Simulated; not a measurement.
Take the following structure.

```
Sr
1.0
     4.78445    0.00000    0.00000
     0.00000    4.78445    0.00000
     0.00000    0.00000    4.78445
Sr
2
Direct
  0.00000 0.00000 0.00000
  0.50000 0.50000 0.50000
```

**What crystal do these data define?**

The element is strontium. The structure has Im-3m (No. 229) symmetry and a body-centred cubic lattice. Among the common structure types it is body-centred cubic (W type). The cell holds two atoms. Each Sr has eight Sr in a cubic arrangement at 4.14 Å. The bonds build a three-dimensional framework.

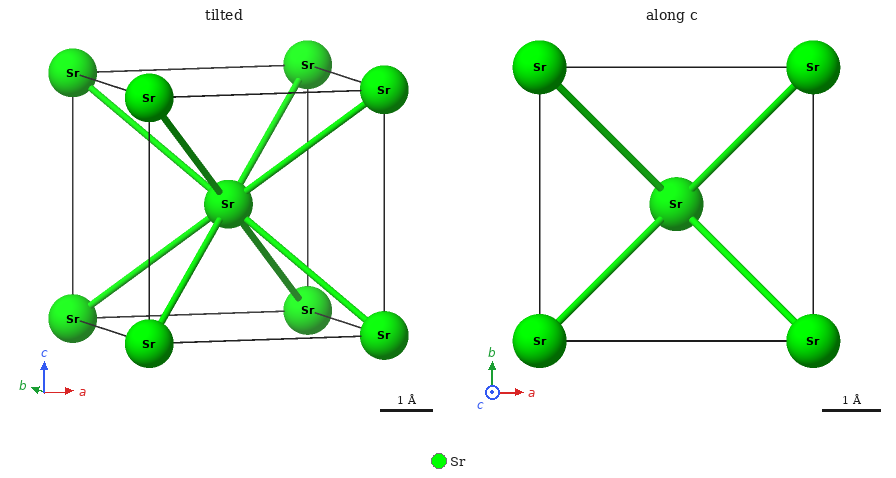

The image is a ball-and-stick drawing of a crystal, viewed slightly off an axis and along the c axis. The frame is the conventional unit cell; atoms at its boundary are shown with their periodic copies. Colours: strontium green.

The structure was taken from a measured structure from the Crystallography Open Database. The cell was then strained or its atoms displaced on purpose. It went into a calculation with the program.

Run time: the run behind this took 1.6 s (wall time) on one thread (processor not recorded). The program was a development build.
